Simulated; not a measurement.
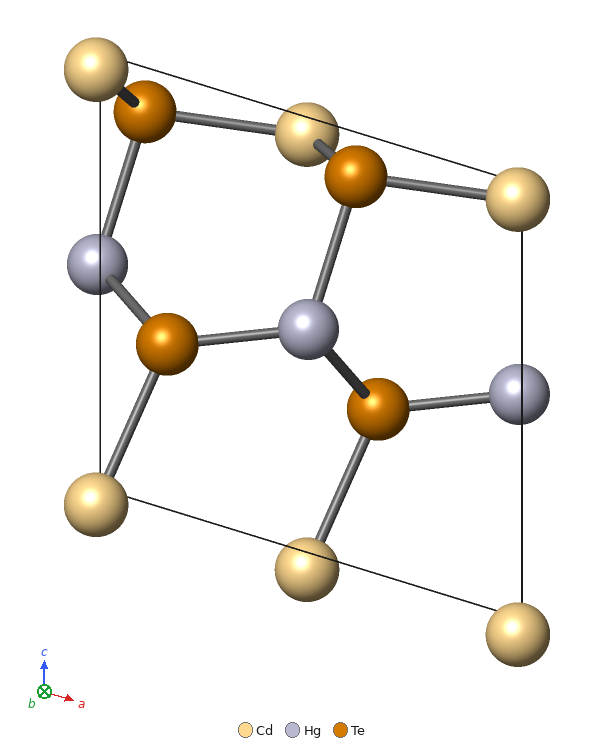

This ball-and-stick model is shown along the b axis. Thin lines show the conventional unit cell, with boundary atoms drawn in all their periodic places.

Lattice: a = 8.12 Å, b = 4.59 Å, c = 8.01 Å, α = 90.00°, β = 107.12°, γ = 90.00°.

Bonds shown: Cd–Te up to 3.66 Å, Hg–Te up to 3.50 Å (cut-off distances).

The composition is CdHgTe2.

> To which lattice type does it belong?

Base-centred monoclinic.

> Does the bonding give isolated units, chains, sheets or a framework?

The bonds build a three-dimensional framework.

The structure comes from a structure listed in the Materials Project. The cell was then strained or its atoms displaced on purpose. It was set up as input for a calculation with the program.

Timing: the PBE single point behind this (4 atoms in its input) lasted 22 s of wall time on one thread (processor not recorded). The program was a development build.
